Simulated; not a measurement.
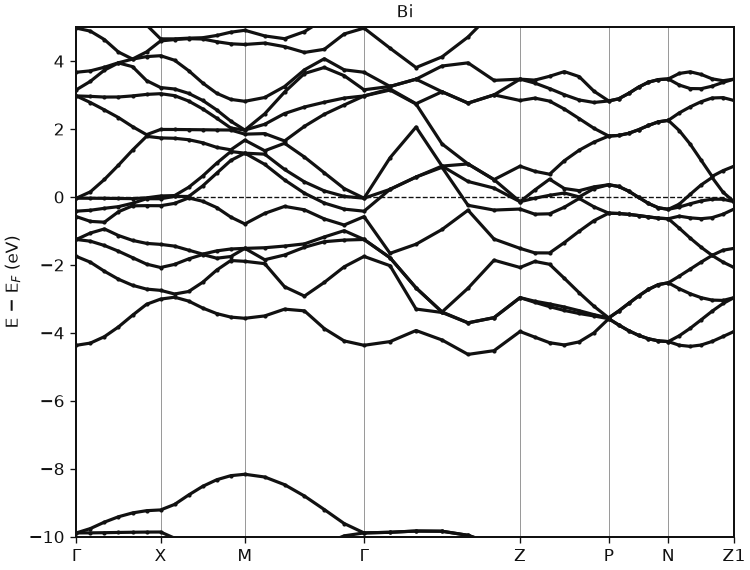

Band structure of Bi, space group I4/mcm, 4 atoms in the primitive cell (a = 8.899 Å, c = 4.131 Å (tetragonal axes)). Method: PBEsol, all-electron LAPW, no spin polarisation, no spin-orbit coupling, 7×7×7 k mesh, Fermi-Dirac smearing of 0.05 eV. Energies are counted from the Fermi level. The path runs straight from each named point to the next. The path has few k points, so lines between them are rough.

A metal: bands cross the Fermi level along this path. At Z the nearest levels lie 0.14 eV below and 0.91 eV above the Fermi level.

Spin-orbit coupling is left out, which matters for Bi. This isn't the form of Bi at room conditions, which is rhombohedral. Bands are joined in order of energy, so crossings between the computed points show as kinks or gaps. In reduced coordinates of the cell that was run, X is (0, 0, 0.5), M is (−0.5, 0.5, 0.5), Z is (0.304, 0.304, −0.304), P is (0.25, 0.25, 0.25), N is (0, 0.5, 0) and Z1 is (−0.304, 0.696, 0.304).

Timing: the PBEsol band structure behind this (4 atoms in its input) took 43 s of wall time on 2 threads of Arm Neoverse V2, with a peak memory of 0.65 GiB. The host was shared, so the time is rough. The program was a development build.
